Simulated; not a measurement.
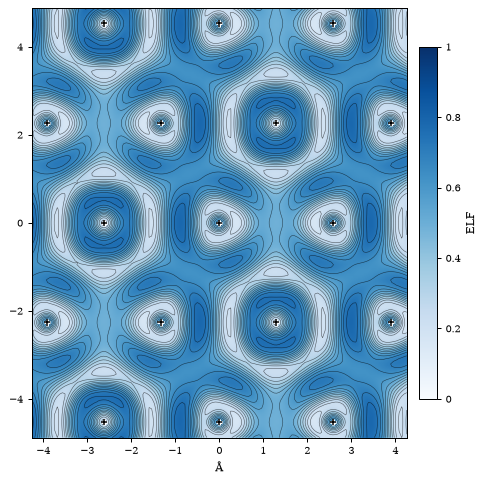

The ELF on a plane through atoms (crosses mark nuclei in the plane).

Theory: DFT r2SCAN, scalar-relativistic, plane waves, PAW.

Candidates:
A. Ir, a = 3.84 Å, b = 3.84 Å, c = 3.84 Å, α = 90.00°, β = 90.00°, γ = 90.00°. Space group Fm-3m; a cell that goes back to a database of computed crystals (as listed there, or changed since), not necessarily the ambient phase; computed without spin polarisation.
B. Si₂Mo, a = 3.20 Å, b = 3.20 Å, c = 7.82 Å, α = 90.00°, β = 90.00°, γ = 90.00°. Space group I4/mmm; computed without spin polarisation.

Question: Which candidate gave the map?

Answer: Candidate B: Si₂Mo on the (110) plane of the conventional cell, which holds Si and Mo. Si–Mo (2.60 Å): the ELF peaks at about 0.70 in the valence shell of Si, 0.9 Å from its nucleus, and is about 0.40 at the midpoint.

Of two timed runs behind this (r2SCAN cell relaxation), the shorter needed 39 s of wall time and the longer 2.5 min, on one thread of Intel Xeon Platinum 8259CL (Skylake/Cascade Lake) or Intel Xeon Platinum 8488C (Sapphire Rapids). Shared hosts; development build.
